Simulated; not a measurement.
Consider NiCl₂O₈.

```
Ni Cl O
1.0
     4.77841    0.00000    0.00000
    -2.38921    4.13823    0.00000
     0.00000    0.00000   22.31924
Ni Cl O
3 6 24
Direct
  0.00000 0.00000 0.00000
  0.66667 0.33333 0.33333
  0.33333 0.66667 0.66667
  0.00000 0.00000 0.25483
  0.66667 0.33333 0.58817
  0.33333 0.66667 0.92150
  0.66667 0.33333 0.07850
  0.33333 0.66667 0.41183
  0.00000 0.00000 0.74517
  0.00000 0.00000 0.19116
  0.66667 0.33333 0.52450
  0.33333 0.66667 0.85783
  0.66667 0.33333 0.14217
  0.33333 0.66667 0.47550
  0.00000 0.00000 0.80884
  0.98520 0.70182 0.27794
  0.65186 0.03515 0.61128
  0.31853 0.36848 0.94461
  0.29818 0.28338 0.27794
  0.96485 0.61672 0.61128
  0.63152 0.95005 0.94461
  0.71662 0.01480 0.27794
  0.38328 0.34814 0.61128
  0.04995 0.68147 0.94461
  0.68147 0.63152 0.05539
  0.34814 0.96485 0.38872
  0.01480 0.29818 0.72206
  0.36848 0.04995 0.05539
  0.03515 0.38328 0.38872
  0.70182 0.71662 0.72206
  0.95005 0.31853 0.05539
  0.61672 0.65186 0.38872
  0.28338 0.98520 0.72206
```

Space group R-3; a structure from a database of computed crystals, not necessarily the ambient phase; spin-polarised.

The calculation used an electronic-structure code, DFT PBE+D3(BJ), scalar-relativistic, plane waves, PAW.

Q: Predict the valence pseudo-density, electron localisation function and spin density between the atoms.

A: Cl–O (1.42 Å): ρ at the midpoint is about 2.7 e/Å³; the ELF peaks at about 0.80 between the atoms; a covalent bond.
The spin density sits on Ni: +1.6 μB (×3) in one cell of 33 atoms: parallel moments, as they must be, since the calculation's own cell holds one magnetic site. The cell of the calculation (11 atoms) carries 2.0 μB of net spin moment.

Q: Metal or insulator at this level of theory?

A: It is gapped, with a Kohn–Sham gap of 1.6 eV on the k-point mesh (the band edges may lie off the mesh, which would make the gap smaller).

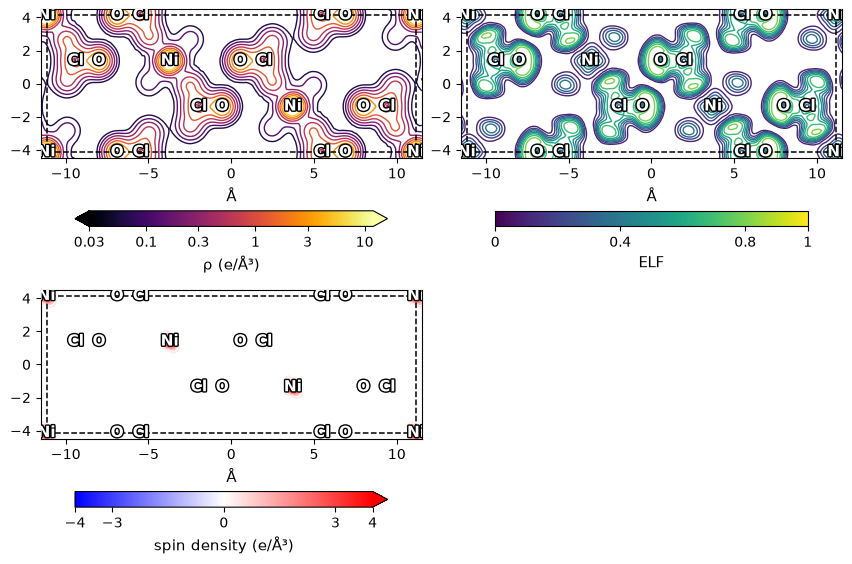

Computed valence pseudo-density, electron localisation function and spin density on the (110) plane of the conventional cell, in this order. Atoms just off the plane (O, 0.6 Å away) can leave unmarked features too.

Cost: the PBE+D3(BJ) cell relaxation behind this (11 atoms in its input) took 3.9 min (wall time) on 2 threads of Arm Neoverse V1, with a peak memory of 0.73 GiB. Launch command: `dft run input.yaml --threads 2 --pin off --max-ram 5120MiB --backend cpu --events-out ev --progress --plain --runs-dir out`. The host was shared, and the program was a development build.
